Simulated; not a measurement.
BiTe (space group R-3m, No. 166): the input geometry of an electronic-structure calculation (not necessarily at equilibrium).

```
CELL_PARAMETERS angstrom
4.84542 0.00000 0.00000
-2.42271 4.19625 0.00000
0.00000 0.00000 9.95188
ATOMIC_POSITIONS crystal
Bi 0.33333 0.66667 0.16667
Te 0.00000 0.00000 0.00000
Bi 0.00000 0.00000 0.50000
Te 0.66667 0.33333 0.33333
Bi 0.66667 0.33333 0.83333
Te 0.33333 0.66667 0.66667
```

Describe the stacking along c, with columns A (0, 0), B (1/3, 2/3), C (2/3, 1/3) of the hexagonal mesh.

Te(A) – Bi(B) – Te(C) – Bi(A) – Te(B) – Bi(C) (six layers in 9.95 Å).

Te layers alone: ACB, the cubic close-packed type.

Bi: three octahedral sites (per hexagonal cell).

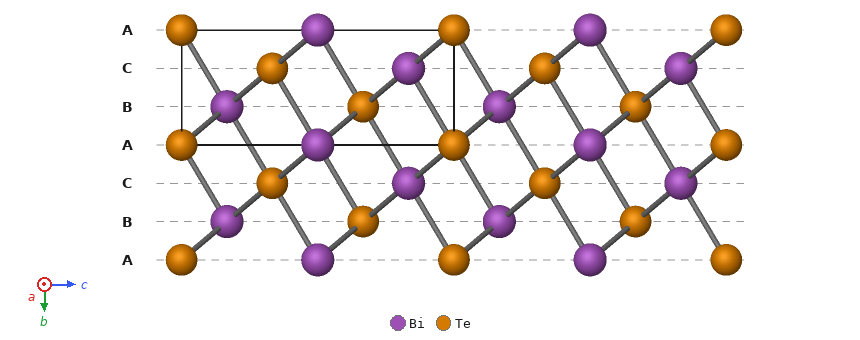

Projection along an edge of the hexagonal mesh, stacking direction c to the right. The dashed lines mark the three columns A (0, 0), B (1/3, 2/3) and C (2/3, 1/3). The sequence starts with the first layer at or above the cell's origin.

Run time: the calculation behind this (2 atoms in its input) took 44 s of wall time on one thread of Intel Xeon 6975P-C (Granite Rapids), with a peak memory of 0.83 GiB. The host was shared with other jobs. The program was a development build.
